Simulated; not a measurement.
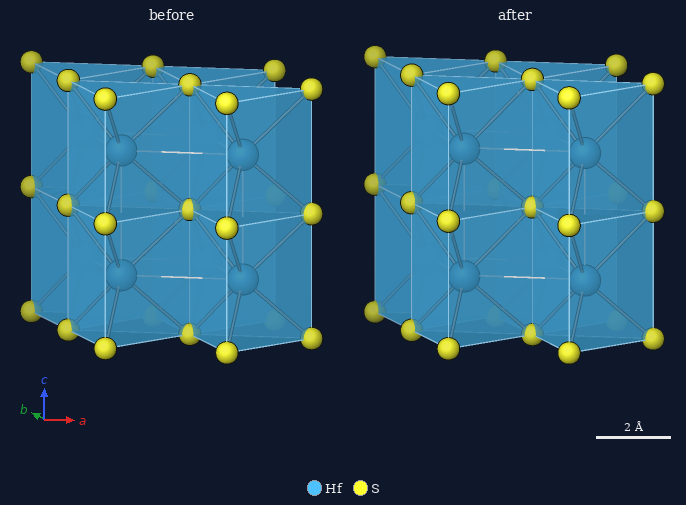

Left: a symmetric starting cell of HfS. Right: the same structure after one change, at the same scale. Style: polyhedral. Shown: the cell of the calculation, slightly off an axis.

Method: DFT PBEsol, scalar-relativistic, plane waves, PAW. Set-up: plane-wave cutoff 420 eV; k-point mesh 12 × 12 × 10; occupations gaussian; smearing width 0.1 eV; no spin polarisation.

Q: What distinguishes the right structure from the left one?

A: The cell is strained by +2.3 % along c and −0.7 % across it (volume +0.8 %) and atoms are displaced by 0.03 Å relative to the cell: Hf 0.03 Å along −c, S 0.03 Å along +c. No relaxation follows. The starting cell wasn't computed here and needn't be at equilibrium, so the pressure needn't be due to the change alone.

Q: And its effect?

A: The pressure is −4.7 GPa (not all of it need come from the change, since the unchanged cell can be under pressure at this level too). The principal stresses (compression positive) are −7.9 GPa along c and −3.1 GPa across it. The largest forces, 0.49 eV/Å, act on Hf and S; on the S atom it points along −c. The forces point straight back along the displacements (cosine −1.00). Among the bonded contacts that change: Hf–S 2.600 → 2.574 to 2.657 Å. The space group (tolerance 0.01 Å) goes from P-6m2 (No. 187) to P3m1 (No. 156).

Cost: the PBEsol single point behind this (2 atoms in its input) took 14 s on one thread (processor not recorded). The program was a development build.
